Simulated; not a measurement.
# Ga4Sb3: single-point calculation

- system: Ga4Sb3 (slab, 7 atoms in the cell)
- method: DFT PBE, scalar-relativistic, plane waves, PAW, no spin polarisation

The structure derives from an entry of the Crystallography Open Database. It belongs to a series of runs on one base structure; here: vacuum: 10. Figures and captions count atoms from 1; the log counts them from 0 in places.

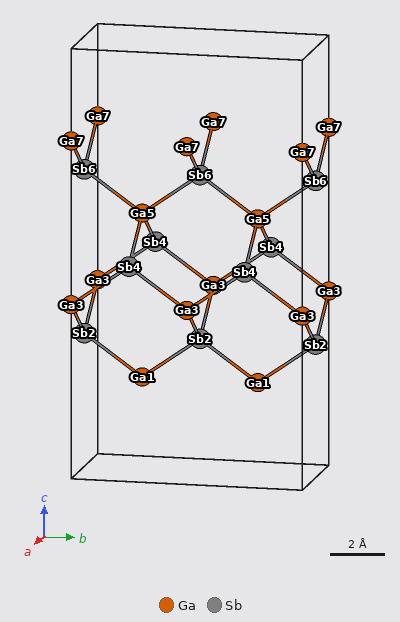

The structure (ball-and-stick view of the 1 × 2 repeat of the cell, with the vacuum cut short, seen slightly off an axis; atoms are numbered from 1 in the order of the input). An atom can appear more than once, as a periodic image. Near neighbours in the periodic cell (some may lie outside the picture): Ga has 2 Sb at 2.69 Å; Sb has 4 Ga at 2.69 Å; Ga has 4 Sb at 2.69 Å.

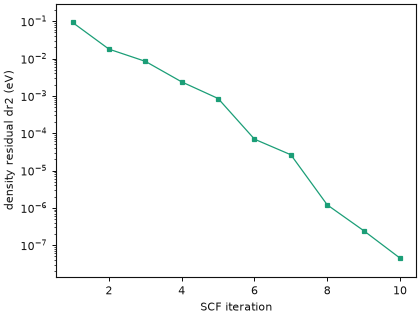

Convergence of the self-consistent field: density residual dr2 against the SCF iteration. The residual falls at every step.

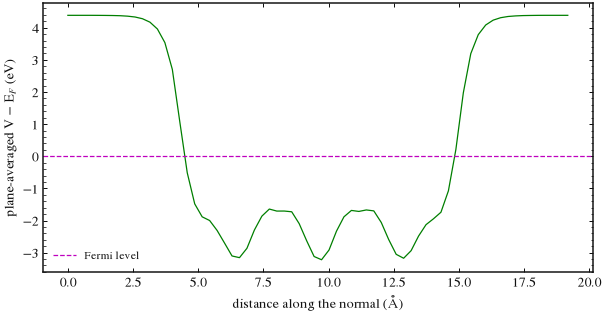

Plane average of the electrostatic potential energy of an electron across the cell, from the Fermi level. The vacuum level lies 4.39 eV above the Fermi level.

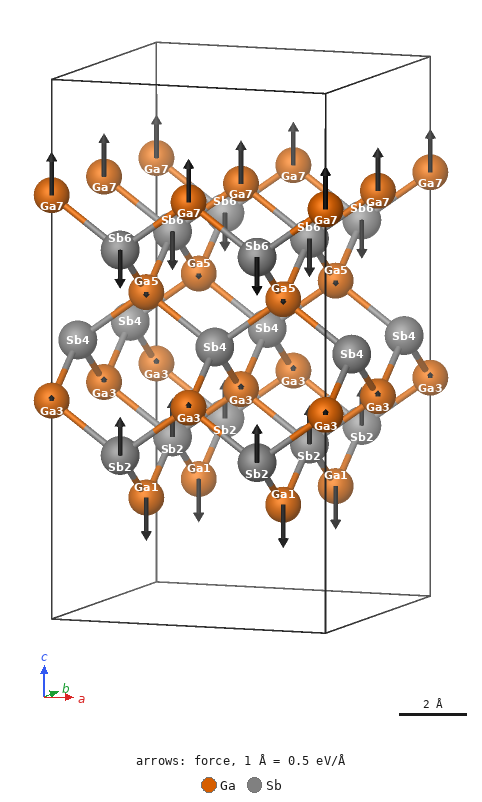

Forces on the atoms as black arrows (ball-and-stick view of the 2 × 2 repeat of the cell, with the vacuum cut short, seen slightly off an axis; atoms are numbered from 1 in the order of the input). The largest act on Ga1, Ga7 (0.66 eV/Å); Sb2, Sb6 (0.59 eV/Å). The geometry is not a stationary point of this energy.

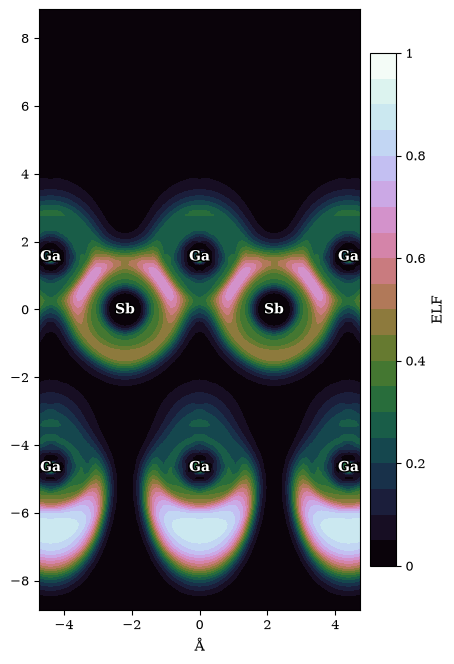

Electron localisation function on the (010) plane of the calculation cell, a cut from vacuum to vacuum. Atoms in the plane: Ga and Sb. Ga–Sb (2.69 Å): the ELF peaks at about 0.70 between the atoms. The strong features right at Ga lie inside the PAW spheres (semicore, d or f shells) and say nothing about bonding. The plotted fields are those of the smooth pseudo-waves, so they aren't physical inside the PAW spheres.

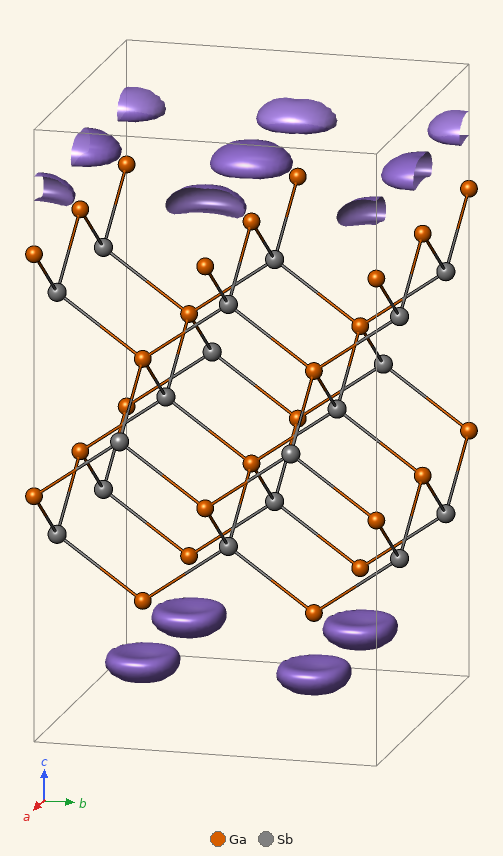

Isosurface of the electron localisation function at 0.8 (purple), seen slightly off an axis. Only the valence region is drawn (cores and ρ < 0.01 e/Å³ removed). Sticks mark near contacts. Profiles from the grid: Ga–Sb (2.69 Å): the ELF peaks at about 0.65 between the atoms.

The input that produced these results follows, with the program's output.

**Input file**
```yaml
crystal:
  lattice:
    - [4.3938492947, 0.0, 0.0]
    - [0.0, 4.3938492947, 0.0]
    - [0.0, 0.0, 19.3207618953]
  atoms:
    - { symbol: Ga, position: [0.5, 0.5, 0.2587889664] }
    - { symbol: Sb, position: [0.5, 0.0, 0.3391926442] }
    - { symbol: Ga, position: [0.0, 0.0, 0.4195963221] }
    - { symbol: Sb, position: [0.0, 0.5, 0.5] }
    - { symbol: Ga, position: [0.5, 0.5, 0.5804036779] }
    - { symbol: Sb, position: [0.5, 0.0, 0.6608073558] }
    - { symbol: Ga, position: [0.0, 0.0, 0.7412110336] }
basis:
  ecutwfc: 420
kpoints:
  mp_grid: { grid: [8, 8, 1] }
hamiltonian:
  xc: pbe
scf:
  occupations: { method: gaussian, width: 0.1 }
output:
  forces: true
  stress: true
  eigenvalues: true
  write_density: true
  write_potential: true
  elf: true
  volumetric_format: npy
efield:
  axis: 3
  dipole_correction: true
  ramp_width: 0.04
```

Run as:
```bash
dft run input.yaml --threads 1 --pin off --max-ram 2560MiB --backend cpu --events-out ev --progress --plain --runs-dir out
```

**What the program printed**
```
Engine: dft, x86_64-unknown-linux-gnu
Pseudopotentials: kind: paw
Pseudopotential: Ga, paw, valence charge 13, recommended cutoff 420 eV (normal), Ga.paw
Pseudopotential: Sb, paw, valence charge 15, recommended cutoff 420 eV (normal), Sb.paw
Functional definition: PBE
  parameter kappa = 0.804
  parameter beta = 0.06672455060314922
  exchange = pbe_x(kappa = kappa, mu = beta*pi^2/3)
  correlation = pbe_c(beta = beta)
Crystal: 7 atoms, lattice volume = 373.005 Å³
Basis set: ecut = 420 eV, 7361 PW (Γ), exchange–correlation on 60×60×270 points (8 copies of the dense FFT grid, shifted against one another)
Bands: 59, of which v1, the nominal top of the filled ones, is band 49 counted from 1 (48 counted from 0)
Symmetry: 4 space group operations
k-points: 25 of 64
Non-local potential: Ga, projectors of the file, l = 0: 2, l = 1: 2, l = 2: 3, l = 3: 1
Non-local potential: Sb, projectors of the file, l = 0: 2, l = 1: 2, l = 2: 2, l = 3: 2
PAW form: soft (Blöchl's): semilocal exchange-correlation on the pseudo side does not see the compensation charge
PAW one-centre angular grid: Ga, 590 points (default); XC on 64 Gauss nodes
PAW one-centre angular grid: Sb, 590 points (default); XC on 64 Gauss nodes
Initial density: superposition of atomic densities (neutral atoms: chi_scale 0, normalization atom), corrected by the library's trained network
Initial wavefunctions: pseudopotential atomic-orbital guess
Functional: x = pbe(κ = 0.804, μ = 0.2195149727645171), c = pbe(β = 0.06672455060314922)
SCF iter   1: F=—  HF=-34583.948536 eV  |F-HF|=—  |Δ(HF+E_count)|=         —  Δρ=2.56e-3  dr2=9.28e-2  ethr=1.77e-3  p=0.000 e·Å  D=9.59e-14 V/Å  ΔV_dip=-0.00 eV  dr2_dipole=6.67e-8  V_vac-E_F(+/−)=4.29/4.29 eV  ⟨swp⟩=6.8  Hψ=5696  notcnv=0
efield: sawtooth ramp at fractional position 0.9800 (placed from the atoms, in the widest stretch of the axis that holds none; the zero of the levels goes with the place), width 0.0400; the density the first Hamiltonian is built on has a dipole p = 0.000 e·Å; the dipole correction subtracts the counter field D = 9.59e-14 V/Å, which shifts the + side's vacuum level by -0.00 eV against the − side's; the planar-averaged density in the ramp window peaks in size at 6.9e-5 e/Å³
preconditioner: auto → LDOS  [metal: Δε(μ)=0.031 eV  Ē_g=13.492 eV  σ=0.100 eV  W_gap=0.18  n_scr=76 (ndim 8)  ℏωp=15.7 eV  f_vac=0.404  D(μ)=5.04/eV (n_scr^D=20)  β→1.0]
SCF iter   2: F=—  HF=-34583.941299 eV  |F-HF|=—  |Δ(HF+E_count)|=   7.24e-3  Δρ=1.45e-3  dr2=1.79e-2  ethr=9.57e-5  p=0.000 e·Å  D=1.96e-5 V/Å  ΔV_dip=-0.00 eV  dr2_dipole=3.25e-8  V_vac-E_F(+/−)=4.34/4.35 eV  ⟨swp⟩=2.8  Hψ=2602  notcnv=0  defer=60
SCF iter   3: F=—  HF=-34583.944996 eV  |F-HF|=—  |Δ(HF+E_count)|=   3.70e-3  Δρ=1.48e-3  dr2=8.43e-3  ethr=1.85e-5  p=0.000 e·Å  D=1.30e-5 V/Å  ΔV_dip=-0.00 eV  dr2_dipole=5.33e-7  V_vac-E_F(+/−)=4.37/4.37 eV  ⟨swp⟩=2.0  Hψ=2221  notcnv=0  defer=60
SCF iter   4: F=—  HF=-34583.940021 eV  |F-HF|=—  |Δ(HF+E_count)|=   4.98e-3  Δρ=4.17e-4  dr2=2.37e-3  ethr=8.70e-6  p=0.000 e·Å  D=1.34e-5 V/Å  ΔV_dip=-0.00 eV  dr2_dipole=1.44e-7  V_vac-E_F(+/−)=4.37/4.37 eV  ⟨swp⟩=2.0  Hψ=2216  notcnv=0  defer=60
SCF iter   5: F=—  HF=-34583.939738 eV  |F-HF|=—  |Δ(HF+E_count)|=   2.83e-4  Δρ=1.93e-4  dr2=8.51e-4  ethr=2.44e-6  p=0.000 e·Å  D=1.12e-5 V/Å  ΔV_dip=-0.00 eV  dr2_dipole=1.18e-8  V_vac-E_F(+/−)=4.37/4.37 eV  ⟨swp⟩=2.0  Hψ=2219  notcnv=0  defer=60
SCF iter   6: F=—  HF=-34583.939590 eV  |F-HF|=—  |Δ(HF+E_count)|=   1.47e-4  Δρ=7.77e-5  dr2=6.92e-5  ethr=8.78e-7  p=0.000 e·Å  D=6.89e-6 V/Å  ΔV_dip=-0.00 eV  dr2_dipole=5.41e-9  V_vac-E_F(+/−)=4.38/4.38 eV  ⟨swp⟩=2.0  Hψ=1629  notcnv=0  defer=60
SCF iter   7: F=—  HF=-34583.939564 eV  |F-HF|=—  |Δ(HF+E_count)|=   2.62e-5  Δρ=4.93e-5  dr2=2.64e-5  ethr=7.14e-8  p=0.000 e·Å  D=3.53e-6 V/Å  ΔV_dip=-0.00 eV  dr2_dipole=5.06e-10  V_vac-E_F(+/−)=4.38/4.38 eV  ⟨swp⟩=2.0  Hψ=2484  notcnv=0  defer=60
SCF iter   8: F=—  HF=-34583.939562 eV  |F-HF|=—  |Δ(HF+E_count)|=   2.69e-6  Δρ=1.33e-5  dr2=1.20e-6  ethr=2.72e-8  p=0.000 e·Å  D=2.03e-6 V/Å  ΔV_dip=-0.00 eV  dr2_dipole=1.62e-9  V_vac-E_F(+/−)=4.38/4.38 eV  ⟨swp⟩=2.0  Hψ=2485  notcnv=0  defer=64
SCF iter   9: F=—  HF=-34583.939562 eV  |F-HF|=—  |Δ(HF+E_count)|=   3.61e-7  Δρ=7.92e-6  dr2=2.45e-7  ethr=1.24e-9  p=0.000 e·Å  D=7.51e-7 V/Å  ΔV_dip=-0.00 eV  dr2_dipole=1.82e-10  V_vac-E_F(+/−)=4.39/4.39 eV  ⟨swp⟩=2.0  Hψ=2233  notcnv=0  defer=66
SCF iter  10: F=-34583.939562 eV  HF=-34583.939562 eV  |F-HF|=5.17e-9  |Δ(HF+E_count)|=   7.55e-8  Δρ=2.83e-6  dr2=4.49e-8  ethr=1.03e-10  p=0.000 e·Å  D=6.23e-7 V/Å  ΔV_dip=-0.00 eV  dr2_dipole=1.17e-10  V_vac-E_F(+/−)=4.39/4.39 eV  ⟨swp⟩=16.2  Hψ=11767  notcnv=0
WARN: efield: at this solve's end the planar-averaged density reaches 7.69e-5 e/Å³ inside the ramp window [0.9282, 0.0718] (bound 1e-5 e/Å³); the window's nearer edge stands 3.61 Å from this solve's nearest atom along the axis. Its work functions, free energy, forces, stress, dipole, levels and responses can be off, and this figure does not tell by how much. A short vacuum, a low `basis.ecutwfc` or `basis.ecutrho_ratio` and negative occupations (`scf.occupations.method`) can put density there. See the manual's quickstart, § The vacuum guard
SCF 1 converged in 10 iterations: F = -34583.939562 eV  dr2 = 4.49e-8
  greatest PAW one-centre occupation: 0.996 electrons in one spin orbital (limit 2), on the Sb atom at site 1 (counted from 0), in its partial waves of l = 2
WARN: The output density's exchange-correlation potential varies sharply where the density is thin. Do not read a vacuum level from v_tot or v_xc, or from such a field of the output density. On a cell that repeats whose density bears no net charge and no dipole along the vacuum's axis use v_es (v_loc + v_h of the components); under efield.dipole_correction with no amplitude use v_es + v_field, which holds any external_charges[].barrier, or the levels of the report's work_function block, which leave it out; under a non-zero efield.amplitude the vacuum is tilted and has no level; on a cell that repeats and bears such a dipole with no correction it is tilted too, and efield.dipole_correction with no amplitude gives each side of its ramp a level where efield: is served; in a cell that repeats whose density bears a net charge (total_charge, or a fill off its count) it is curved and has none; of a slab under crystal.periodic whose density bears no net charge use v_es, which has a level on each side, short of where the two are joined; of another it falls or rises all the way out and has none; of a slab beside external_charges read slab_vacuum_level instead, which it has where they leave it neutral. The grid or the basis barely resolves most such structure, and the values can differ between equally converged runs; as a rule a tighter scf.convergence.dr2_threshold does not remove it. Where the density itself ripples (under the LDA too) a higher basis.ecutwfc lessens it. The files hold the spikes' plane waves up to the density's cutoff. Files: v_tot_of_output_density and the like, and their columns of v_z.tsv (output.write_potential); v_xc_of_output_density and the like, and their columns of v_comp_z.tsv (output.write_potential_components). Measured: with its Gaussian average of σ = 0.25 Å subtracted twice, the exchange-correlation potential is over 0.1 eV at 4512 of the grid points where the equally averaged density (valence and model cores) is under 1e-3 e/Å³, and 0.978 eV at the most among them, at an averaged density of 6.3e-6 e/Å³. The input density's (outcome.potential() and, of a run that writes arrays, v_tot and v_xc) is over 0.1 eV, so measured, at 4535 points of its own thin density, 1.13 eV at the most. See output.write_potential in the manual, Limitations
SCF converged after 10 iterations
Free energy (F): -34583.939562 eV
Harris-Foulkes:  -34583.939562 eV  (|F-HF|=5.17e-9)
Internal energy: -34583.911402 eV  (E = F + TS)
E sigma→0 (E₀):  -34583.925482 eV
Entropy (-TS):   -0.028159 eV (-4.023 meV/atom)
Fermi energy:    1.988572 eV
Dipole field:    D = -0.000010 V/Å  (p = -0.000021 e·Å, saw-weighted, corrected)
Work function:   Φ+ = 4.3857 eV   Φ− = 4.3859 eV
Levels:          The Fermi level and band energies are counted from a zero that moves with the ramp; work functions are not
Vacuum region:   at the solve's end the planar-averaged density reaches 7.69e-5 e/Å³ inside the ramp window [0.9282, 0.0718] (bound 1e-5 e/Å³)
--- Per-component energies (eV) ---
  E_band       = -1386.801694
  E_kinetic    = 1078.768983
  E_local      = -42482.272122  (includes V_loc(G=0)·N_el)
  E_nonlocal   = 2777.486638
  E_hartree    = 20433.217318
  E_xc         = -689.330548
  E_vxc        = -516.304372  (∫ρ·V_xc dr)
  E_paw        = -21670.936853  (= ΣΔE_a)
  E_vpaw       = -3110.944783  (= ΣTr[D̂ρ^β])
  E_aug_tail   = -0.000481  (compensation charges beyond the density's cutoff)
  E_efield     = 0.000000  (sawtooth field / dipole correction)
  E_vefield    = 0.000000  (∫n·V_field dr)
  E_ewald      = 5969.155664
  E_smearing   = -0.028159  (= −TS)
  E_closure    = 0.000000  (closes the sum)
  Σ components = -34583.939562   (vs F -34583.939562, Δ=0.00e0)
--- Forces (eV/Å), atoms counted from 1 ---
  atom   1  Ga     0.00000000     0.00000000    -0.65760642
  atom   2  Sb     0.00000000     0.00000000     0.58670268
  atom   3  Ga     0.00000000     0.00000000     0.08773996
  atom   4  Sb     0.00000000     0.00000000    -0.00000016
  atom   5  Ga     0.00000000     0.00000000    -0.08773914
  atom   6  Sb     0.00000000     0.00000000    -0.58670149
  atom   7  Ga     0.00000000     0.00000000     0.65760563
  max |Σ_I F_I| component: 1.06e-6 eV/Å
--- Stress (GPa, compression-positive) ---
        0.721407       0.000000       0.000000
        0.000000       0.721407       0.000000
        0.000000       0.000000       0.950472
  P = ⅓ Tr σ = 0.7978 GPa (7.978 kbar)
--- Band table (eV; the first three rows and the last of 25) ---
  k-point 0: bands = ["-26.8856", "-26.8856", "-26.8783", "-26.8769", "-26.8571", "-26.6695", "-26.6695", "-26.6588", "-26.6588", "-26.6255", "-26.6255", "-26.5969", "-26.5969", "-26.5894", "-26.5894", "-13.0442", "-13.0249", "-13.0194", "-13.0194", "-13.0084", "-13.0084", "-12.9928", "-12.9880", "-12.9681", "-12.9668", "-12.8564", "-12.8563", "-12.7996", "-12.7996", "-12.7939", "-12.7939", "-12.7297", "-12.7297", "-12.7105", "-12.7105", "-9.0224", "-8.3601", "-7.5255", "-4.3703", "-3.1904", "-1.4485", "-0.2448", "-0.2448", "0.4463", "0.4552", "0.4552", "1.3567", "1.3567", "2.5242", "3.0047", "3.2458", "3.5805", "4.0143", "4.0715", "4.1634", "4.5739", "4.5739", "5.9017", "5.9017"]
  k-point 1: bands = ["-26.8858", "-26.8856", "-26.8781", "-26.8764", "-26.8572", "-26.6697", "-26.6695", "-26.6588", "-26.6584", "-26.6257", "-26.6255", "-26.5966", "-26.5963", "-26.5895", "-26.5895", "-13.0440", "-13.0258", "-13.0194", "-13.0189", "-13.0090", "-13.0088", "-12.9918", "-12.9877", "-12.9685", "-12.9673", "-12.8553", "-12.8547", "-12.7999", "-12.7995", "-12.7944", "-12.7942", "-12.7338", "-12.7296", "-12.7105", "-12.7078", "-8.9259", "-8.2790", "-7.4813", "-4.3465", "-3.2669", "-1.7760", "-0.6089", "-0.3916", "-0.1599", "0.3287", "0.5144", "1.3564", "1.6354", "2.2297", "3.2746", "3.4332", "3.8552", "4.1720", "4.3679", "4.5509", "4.6148", "4.9112", "5.6688", "5.8802"]
  k-point 2: bands = ["-26.8862", "-26.8856", "-26.8779", "-26.8751", "-26.8575", "-26.6701", "-26.6695", "-26.6587", "-26.6574", "-26.6261", "-26.6255", "-26.5961", "-26.5949", "-26.5898", "-26.5898", "-13.0441", "-13.0298", "-13.0181", "-13.0176", "-13.0097", "-13.0094", "-12.9896", "-12.9869", "-12.9696", "-12.9686", "-12.8527", "-12.8506", "-12.8008", "-12.7992", "-12.7955", "-12.7949", "-12.7422", "-12.7295", "-12.7103", "-12.7030", "-8.6482", "-8.0593", "-7.4027", "-4.3170", "-3.5318", "-2.5098", "-1.6158", "-0.9196", "0.0814", "0.2831", "0.6678", "1.3179", "1.4722", "1.9917", "2.7542", "3.5055", "3.8784", "4.2953", "4.7134", "5.1220", "5.4926", "5.8264", "6.1375", "6.3583"]
  k-point 24: bands = ["-26.8868", "-26.8868", "-26.8761", "-26.8709", "-26.8587", "-26.6707", "-26.6707", "-26.6558", "-26.6558", "-26.6267", "-26.6267", "-26.5914", "-26.5914", "-26.5911", "-26.5910", "-13.0617", "-13.0380", "-13.0322", "-13.0066", "-12.9929", "-12.9928", "-12.9869", "-12.9868", "-12.9746", "-12.9746", "-12.8380", "-12.8380", "-12.8007", "-12.8006", "-12.7999", "-12.7999", "-12.7493", "-12.7492", "-12.6974", "-12.6974", "-7.0165", "-6.8827", "-6.8642", "-4.6229", "-4.6228", "-3.7862", "-3.7862", "-0.8866", "-0.8866", "-0.8055", "-0.7373", "-0.4594", "1.4786", "1.4786", "2.1678", "2.4811", "3.8586", "3.8586", "4.0694", "4.8811", "5.7672", "6.3767", "6.3767", "7.1302"]
```

**Key numbers**

- outcome: converged
- electrons treated: 97
- free energy: −34583.9396 eV
- work function, top face: 4.39 eV
- work function, bottom face: 4.39 eV
- Fermi energy: 1.989 eV
- gap on the k-point mesh: none (metallic)
- work function (upper face): 4.39 eV
- largest force (length of the vector): 0.658 eV/Å
- hardware: 1 thread of AMD EPYC (Zen 3), 192 GiB of memory available, shared host
- wall time: 81 s
- peak memory: 0.77 GiB

**Notes**

Warnings of the run: the density in the vacuum is higher than it should be, so vacuum levels may be off; the exchange-correlation potential is rough where the density is thin.
